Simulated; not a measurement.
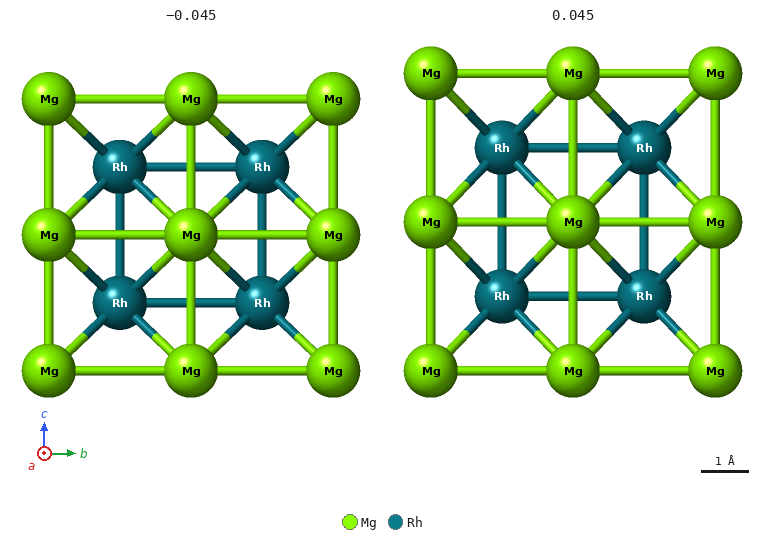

Solid MgRh (set up in Pm-3m), under strain along c alone (the other axes held, atoms fixed by symmetry), with energies (extrapolated to zero smearing) counted from the relaxed crystal, which is the row at zero. The picture shows the first and the last member. A ball-and-stick model of the cell of the calculation, repeated 1 × 2 × 2 with one cell outlined, seen along the a axis.

Computed with an electronic-structure code: DFT PBEsol, scalar-relativistic, plane waves, PAW. (plane-wave cutoff 420 eV; k-point mesh 16 × 16 × 16; occupations gaussian; smearing width 0.1 eV; no spin polarisation)

```json
{"strain": "−0.045", "energy (meV/atom)": "19.19", "a (Å)": "3.083", "c (Å)": "2.944"}
{"strain": "−0.03", "energy (meV/atom)": "8.13", "a (Å)": "3.083", "c (Å)": "2.990"}
{"strain": "−0.015", "energy (meV/atom)": "1.94", "a (Å)": "3.083", "c (Å)": "3.036"}
{"strain": "0.0", "energy (meV/atom)": "0.00", "a (Å)": "3.083", "c (Å)": "3.083"}
{"strain": "0.015", "energy (meV/atom)": "?", "a (Å)": "?", "c (Å)": "?"}
{"strain": "0.03", "energy (meV/atom)": "6.87", "a (Å)": "3.083", "c (Å)": "3.175"}
{"strain": "0.045", "energy (meV/atom)": "14.90", "a (Å)": "3.083", "c (Å)": "3.221"}
```

**Fill in the missing row.**

A parabola through three neighbouring rows (−0.015, 0.0, 0.03) gives, with Lagrange weights, (−0.3333)(1.94) + (1.0000)(0.00) + (0.3333)(6.87) = 1.64 meV/atom. The calculation gives 1.78 meV/atom (a = 3.083 Å, c = 3.129 Å). The estimate is 0.14 meV/atom too low. From the first member to the last: Mg–Mg 2.944 → 3.221 Å, Rh–Rh 2.944 → 3.221 Å, Mg–Rh 2.630 → 2.710 Å.

The whole series:

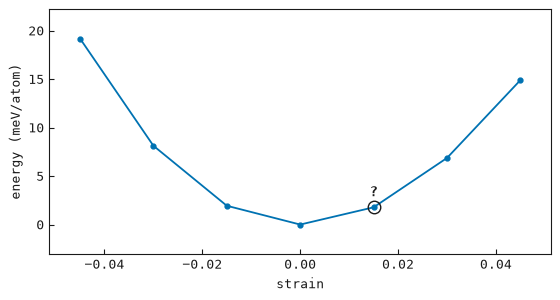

Whether another phase lies lower wasn't checked.

Run times: 7 of the runs behind this (PBEsol single point; inputs of 2 atoms) took 4.6 to 14 s of wall time each (median 11 s), on one thread of Arm Neoverse V1. Launch command: `dft run input.yaml --threads 1 --pin off --max-ram 2560MiB --backend cpu --events-out ev --progress --plain --runs-dir out`. The hosts were shared, and the program was a development build.
